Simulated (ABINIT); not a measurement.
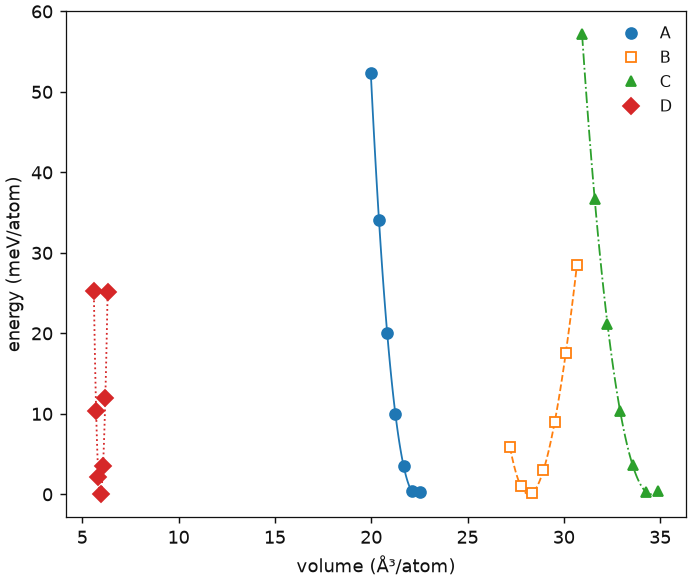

The plot gives the computed energy against volume, with one curve for each compound, for BN, BeTe, CdSe and CdTe (all in space group F-43m (No. 216)). The labels are replaced by letters.

Computed with ABINIT 10.8.3: plane-wave DFT, no spin polarisation; energies at scaled volumes of the given cell, shape and fractions fixed, counted from the fit's minimum, third-order Birch-Murnaghan fit. Level: revPBE with D3.

- occupations: Fermi–Dirac
- smearing width: 0.05 eV
- potentials: JTH PAW PBE v2.0

Which letter stands for which compound?

Answer. A: BeTe; B: CdSe; C: CdTe; D: BN.

Limits of the calculation: pressures at fixed basis lie under the slope of the energies; the cutoff is too low for a sound stress, which is left out (CdSe, CdTe, BN).

Timing: 4 timed runs behind this (revPBE+D3 equation of state; inputs of 2 atoms) took 52 s to 1.9 min of wall time each, on one thread of various Arm Neoverse and Intel Xeon processors. The hosts were shared with other jobs, which can slow a run.
